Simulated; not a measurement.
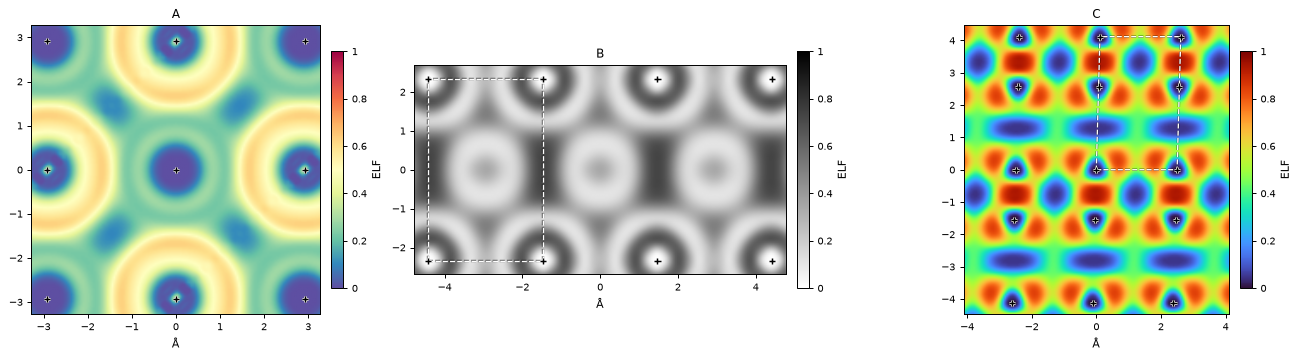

The ELF of 3 systems, each on a plane through atoms (crosses mark nuclei in the plane).

Computed with DFT, PBEsol, PAW with the program's default frozen-core files, scalar-relativistic.

System 1: C, the (010) plane of the conventional cell. Space group P-1; changed on purpose from its base cell (equal xy, yz and zx shear strains of -2 %, PAW files); computed pressure about −3 GPa in this cell.

```
C
1.0
     1.23921    2.17159   -0.03445
     2.52210   -0.02522   -0.02522
     0.04119    0.04119   -4.11860
C
4
Cartesian
  2.5462 1.4695 -3.9010
  1.2718 0.7335 -1.8218
  2.5307 1.4541 -2.3565
  1.2563 0.7180 -0.2773
```

System 2: Ti, the (100) plane of the conventional cell. Space group P6₃/mmc; computed pressure about −6 GPa in this cell; computed without spin polarisation.

```cif
data_structure
_symmetry_space_group_name_H-M 'P 1'
_symmetry_Int_Tables_number 1
_cell_length_a 2.9500
_cell_length_b 2.9500
_cell_length_c 4.6860
_cell_angle_alpha 90.000
_cell_angle_beta 90.000
_cell_angle_gamma 120.000
_cell_volume 35.32
loop_
_atom_site_label
_atom_site_type_symbol
_atom_site_fract_x
_atom_site_fract_y
_atom_site_fract_z
_atom_site_occupancy
Ti1 Ti 0.33333 0.66667 0.25000 1
Ti2 Ti 0.66667 0.33333 0.75000 1
```

System 3: InTe, the (100) plane of the conventional cell. Space group Fm-3m; computed pressure about 11 GPa in this cell; computed without spin polarisation.

> Match each panel to its system.

Panel A is system 3, InTe: the plane holds In and Te. In–Te (2.92 Å): the ELF peaks at about 0.65 in the valence shell of Te, 1.2 Å from its nucleus, and drops to about 0.25 between the two atoms. Panel B is system 2, Ti: the plane holds Ti. Ti–Ti (2.95 Å): the ELF is about 0.25 at the midpoint: no shared electron pair shows on this line. Panel C is system 1, C: the plane holds C. C–C (1.54 Å): the ELF peaks at about 0.95 between the atoms (a shared electron pair).

Timing: 3 timed runs behind this (inputs of 2 to 4 atoms) needed 3.3 to 13 s of wall time each, on one thread of Intel Xeon 6975P-C (Granite Rapids). Launch command of the longest: `dft run input.yaml --threads 1 --pin off --max-ram 3072MiB --backend cpu --events-out ev --progress --plain --runs-dir out`. The hosts were shared, so the times are rough. The program was a development build.
